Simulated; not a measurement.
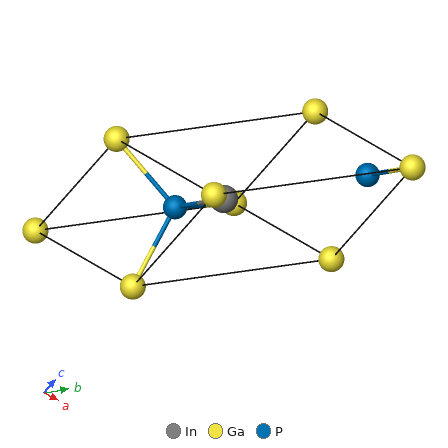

System: InGaP₂, space group R3m (No. 160). The picture shows the cell.

Input file:
```
crystal:
  lattice:
    - [2.0273717651, 1.1705036343, 6.6343427726]
    - [-2.0273717651, 1.1705036343, 6.6343427726]
    - [0.0, -2.3410072687, 6.6343427726]
  atoms:
    - { symbol: In, position: [0.499753, 0.499753, 0.499753] }
    - { symbol: Ga, position: [0.999781, 0.999781, 0.999781] }
    - { symbol: P, position: [0.370042, 0.370042, 0.370042] }
    - { symbol: P, position: [0.880425, 0.880425, 0.880425] }
hamiltonian:
  xc: pbesol
  pseudopotentials: { kind: paw }
kpoints:
  mp_grid: { grid: [8, 8, 8] }
scf:
  occupations: { method: fixed }
output:
  eigenvalues: true
dielectric:
  method: response
```

Command:
```bash
dft run input.yaml --threads 2 --pin off --max-ram 5632MiB --backend cpu --events-out ev --progress --plain --runs-dir out
```

Calculation: Born effective charges by linear response at the zone centre, in units of the proton charge, Cartesian axes of the given cell; plane-wave DFT, no spin polarisation. Level: PBEsol.

k mesh 8×8×8; occupations fixed; potentials built-in PAW; wave cutoff 420 eV; density cutoff 1680 eV; program settings xc grid level 2, xc grid task field_response.

Describe the result: the mean Born effective charge of each atom. The cases: In; Ga; P 1; P 2.

In and P 2 share the largest size, 2.47 e, and the charges add up to 0.00 e. P 1 is the most anisotropic: its diagonal components run from −2.52 to −2.00 e.

```csv
atom,mean Born effective charge (e),Born charge xx (e),Born charge zz (e)
In,2.46,2.447,2.497
Ga,2.35,2.414,2.226
P 1,-2.35,-2.521,-2.005
P 2,-2.47,-2.339,-2.718
```

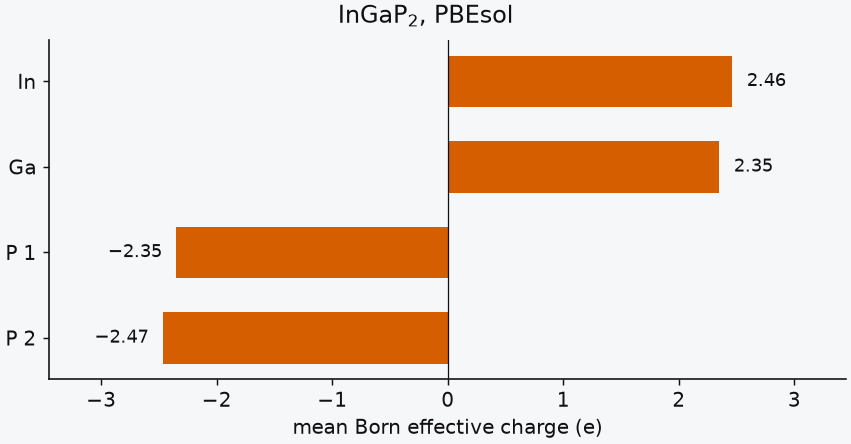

Caveats: spin-orbit coupling left out, heavy elements.

Cost: the run behind this (4 atoms in its input) took 2.2 min on 2 threads of Intel Xeon 6975P-C (Granite Rapids), with a peak memory of 1.7 GiB. The host was shared with other jobs. The program was a development build.
